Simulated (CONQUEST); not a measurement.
# TaSe2 (P-3m1) in CONQUEST: reference runs

How does TaSe2 come out in PBEsol? The cell is run as given.

Everything below comes from runs of CONQUEST 1.3. Logs are shortened: lines on timing, memory, paths and dates and some standing lists are left out, and cuts for length are marked.

## (1) Starting point

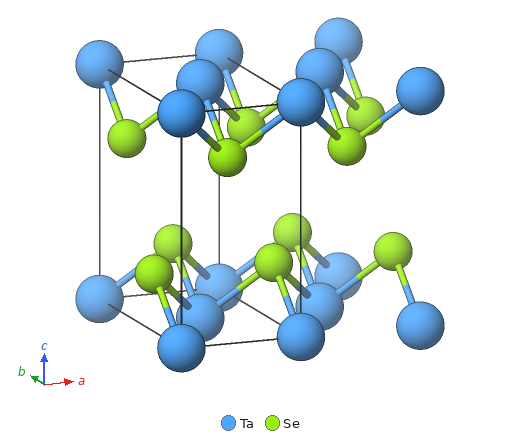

The structure, seen slightly off an axis (tantalum blue, selenium green).

The cell is a database's computed one.

## (2) Single point, PBEsol

Conquest_input reads:

```
IO.Title TaSe2
IO.Coordinates coords.dat
IO.FractionalAtomicCoords T
IO.Iprint 2
IO.Iprint_init 1
General.NumberOfSpecies 2
General.PseudopotentialType hamann
AtomMove.TypeOfRun static
AtomMove.FullStress T
Grid.GridCutoff 120
DM.SolutionMethod diagon
Diag.MPMesh T
Diag.GammaCentred T
Diag.MPMeshX 8
Diag.MPMeshY 5
Diag.MPMeshZ 4
Diag.kT 0.00183747
minE.SCTolerance 1e-6
SC.MaxIters 100
IO.AtomChargeOutput T
IO.DumpChargeDensity T
IO.DumpESPot T
%block ChemicalSpeciesLabel
1 180.950 Ta
2 78.960 Se
%endblock
```

coords.dat reads:

```
    6.6326508525     0.0000000000     0.0000000000
    0.0000000000    11.4880882637     0.0000000000
    0.0000000000     0.0000000000    12.4714343589
6
  0.0000000000   0.0000000000   0.0000000000 1 T T T
  0.5000000000   0.5000000000   0.0000000000 1 T T T
  0.0000000000   0.6666666670   0.7533927300 2 T T T
  0.5000000000   0.1666666670   0.7533927300 2 T T T
  0.0000000000   0.3333333330   0.2466072700 2 T T T
  0.5000000000   0.8333333330   0.2466072700 2 T T T
```

Potentials or basis: PseudoDojo NC PBEsol, DZP, grid cutoff 120 Ha.

Run with:

```sh
OMP_NUM_THREADS=1 Conquest
```

Log:

```text
Simulation cell dimensions:     6.6327 a0 x    11.4881 a0 x    12.4714 a0

      Atomic coordinates (a0)
         Atom         X         Y         Z  Species
            1    0.0000    0.0000    0.0000        1
            2    3.3163    5.7440    0.0000        1
            3    0.0000    7.6587    9.3959        2
            4    3.3163    1.9147    9.3959        2
            5    0.0000    3.8294    3.0755        2
            6    3.3163    9.5734    3.0755        2

         Monkhorst-Pack mesh:   8 x   5 x   4 gamma-centred
        This calculation includes non-local pseudopotentials,
         with a maximum core radius of      7.69991177

    Job title: TaSe2
    Job to be run: static calculation

[... 5 lines left out ...]
      Using Fermi-Dirac smearing

    Integration grid size:     36 x   60 x   64

    Integration grid spacing:  0.184 a0 x 0.191 a0 x 0.195 a0

    Number of species:  2
    --------------------------------------------------------
    |   #  mass (au)  Charge (e)  SF Rad (a0)  NSF  Label  |
    --------------------------------------------------------
    |   1    180.950      13.000        7.990   19  Ta     |
    |   2     78.960      16.000        6.625   18  Se     |
    --------------------------------------------------------
          SCF tolerance:                 0.00000100
          SCF iterations:               100

    LibXC version:  6. 2. 2
    Using the GGA functional Perdew, Burke & Ernzerhof SOL
    Using the GGA functional Perdew, Burke & Ernzerhof SOL

           radial cut-off to be used is taken to be max PAO cut-off radius for this species:    7.699912

           greatest ang. mom. for making density from PAOs:  2

           radial cut-off to be used is taken to be max PAO cut-off radius for this species:    6.366323

           greatest ang. mom. for making density from PAOs:  2
    Minimum blocs/proc is     2160. Maximum blocs/proc is     2160
    set_atom_dens: In set_atomic_density, electrons :      90.000000000000
 matrix_size & matrix_size_padH =          110         110

    Screened ion int: energy:    -459.002865435471 Ha

    new_SC_potl: Starting.  Tolerance:  0.10000E-05

    PulayMixSC: Starting Pulay mixing, A_up =  0.500 A_dn =  0.500
    PulayMixSC: Spin non-polarised calculation.
          Harris-Foulkes Energy            :      -614.720124064933657 Ha
          GroundState Energy (E-(1/2)TS)   :      -614.720524390278797 Ha
          Free Energy (E-TS)               :      -614.720924715623937 Ha
          DFT Total Energy                 :      -614.629801190865578 Ha
          Total number of electrons        :        89.999999999995268
    PulayMixSC: Pulay iteration     1 residual:              0.13061E-02
          Harris-Foulkes Energy            :      -614.736759072120208 Ha
          GroundState Energy (E-(1/2)TS)   :      -614.737390337015313 Ha
          Free Energy (E-TS)               :      -614.738021601910418 Ha
          DFT Total Energy                 :      -614.460979895742753 Ha
          Total number of electrons        :        90.000034140383292
    PulayMixSC: Pulay iteration     2 residual:              0.13684E-02
          Harris-Foulkes Energy            :      -614.704433909892032 Ha
          GroundState Energy (E-(1/2)TS)   :      -614.704859212411407 Ha
          Free Energy (E-TS)               :      -614.705284514930668 Ha
          DFT Total Energy                 :      -614.641080329397482 Ha
          Total number of electrons        :        90.000042803743014
    PulayMixSC: Pulay iteration     3 residual:              0.71682E-03
          Harris-Foulkes Energy            :      -614.692445757105816 Ha
          GroundState Energy (E-(1/2)TS)   :      -614.693058180717117 Ha
          Free Energy (E-TS)               :      -614.693670604328304 Ha
          DFT Total Energy                 :      -614.689733406209371 Ha
          Total number of electrons        :        90.000064110418904
    PulayMixSC: Pulay iteration     4 residual:              0.13182E-03
          Harris-Foulkes Energy            :      -614.692090909539957 Ha
          GroundState Energy (E-(1/2)TS)   :      -614.692650984892452 Ha
          Free Energy (E-TS)               :      -614.693211060245062 Ha
          DFT Total Energy                 :      -614.692062679900118 Ha
          Total number of electrons        :        90.000068269650569
    PulayMixSC: Pulay iteration     5 residual:              0.20381E-04
          Harris-Foulkes Energy            :      -614.692074654478802 Ha
          GroundState Energy (E-(1/2)TS)   :      -614.692639635147430 Ha
          Free Energy (E-TS)               :      -614.693204615816057 Ha
          DFT Total Energy                 :      -614.692073983751470 Ha
          Total number of electrons        :        90.000066713870211
    PulayMixSC: Pulay iteration     6 residual:              0.32216E-05
          Harris-Foulkes Energy            :      -614.692075171138413 Ha
          GroundState Energy (E-(1/2)TS)   :      -614.692639805908357 Ha
          Free Energy (E-TS)               :      -614.693204440678414 Ha
          DFT Total Energy                 :      -614.692075066341658 Ha
          Total number of electrons        :        90.000067748838504
    PulayMixSC: Pulay iteration     7 residual:              0.13452E-05
          Harris-Foulkes Energy            :      -614.692075699445468 Ha
          GroundState Energy (E-(1/2)TS)   :      -614.692640047036207 Ha
          Free Energy (E-TS)               :      -614.693204394626946 Ha
          DFT Total Energy                 :      -614.692075699268116 Ha
          Total number of electrons        :        90.000068453567650
    PulayMixSC: Pulay iteration     8 residual:              0.87789E-07
    PulayMixSC: Reached SCF tolerance of  0.87789E-07 after      8 iterations
      | Number of electrons      =        90.000068
      |* band energy as 2Tr[K.H] =      -119.632883996682480 Ha
      |  screened ion-ion energy =      -459.002865435471108 Ha
      |  Ha correction           =         1.140035312143730 Ha
      |  XC correction           =       -37.196363564690898 Ha
      | GS Energy as E-(1/2)TS   =      -614.692640047036207 Ha
      | Free Energy as E-TS      =      -614.693204394626946 Ha
      |* Harris-Foulkes energy   =      -614.692075699445468 Ha
      |* DFT total energy        =      -614.692075699268116 Ha
      |  estimated accuracy      =        -0.000000000177351 Ha

    force: Forces on atoms (Ha/a0)
    force:  Atom   X              Y              Z
    force:     1   0.0000000000   0.0000000000   0.0000000000
    force:     2   0.0000000000  -0.0000000000  -0.0000000000
    force:     3  -0.0000000166  -0.0001522054  -0.0049844741
    force:     4  -0.0000000166  -0.0001521923  -0.0049844746
    force:     5  -0.0000000166   0.0001522066   0.0049844741
    force:     6  -0.0000000165   0.0001521947   0.0049844746

    force: Maximum force :        0.00498447(Ha/a0) on atom         6 in z direction
    force: Force Residual:        0.00407170 Ha/a0
    force: Total stress:          1.99424105    -0.00000001     0.00000001 GPa
                            -0.00000122     2.12553077    -0.07214814
                             0.00000001    -0.07214820    -0.50026541
    force: Average pressure:     -1.20650214 GPa

    force: Finished force
    get_E_and_F: Change in energy during last step of electronic optimisation: -0.52831E-06

    BIBLIOGRAPHY: Please consider citing the following references in the conquest.bib file

    CONQUEST:         Bowler2002pt, Miyazaki2004, Nakata2020
    Basis:            Bowler2019
    DM:               Bowler:2006xr
    Pseudopotentials: Hamann2013, Bowler2019
    XC references from LibXC:
```

It took 1.8 min on 1 thread of Intel Xeon Platinum 8488C (Sapphire Rapids), shared host; peak memory 1 GiB.

Results:

```
Free energy            : -16726.6542 eV
Pressure               : -1.2 GPa
Largest force          : 0.256 eV/Å
Band gap on the k mesh : none (metal or under the smearing width)
Mulliken charges       : Ta +0.56; Se -0.28 e
```

Forces on the atoms (eV/Å):
```
Ta   0.000  0.000  0.000
Ta   0.000  0.000  0.000
Se   0.000 -0.008 -0.256
Se   0.000 -0.008 -0.256
Se   0.000  0.008  0.256
Se   0.000  0.008  0.256
```

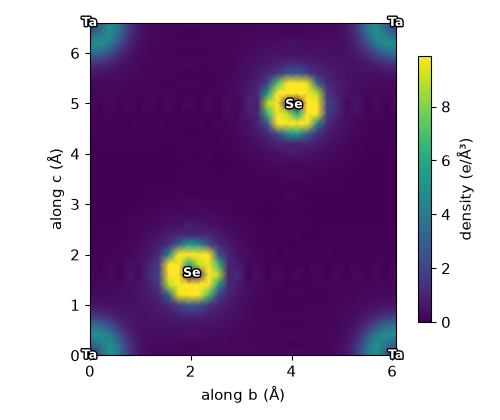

Electron density as the program wrote it (valence pseudo-density) in the bc plane at x = 0.000 (fractional), which holds Ta and Se.

Caveat: Mulliken charges move with the basis; the box holds several primitive cells, so bands are folded and the points are those of the box's own zone; this functional lacks dispersion, which binds the layers, so the pressure and a relaxed spacing across them are unreliable; the basis of atomic orbitals isn't converged, which shifts pressures, moduli and gaps. The run has no spin-orbit coupling, so splittings on Ta are missing.
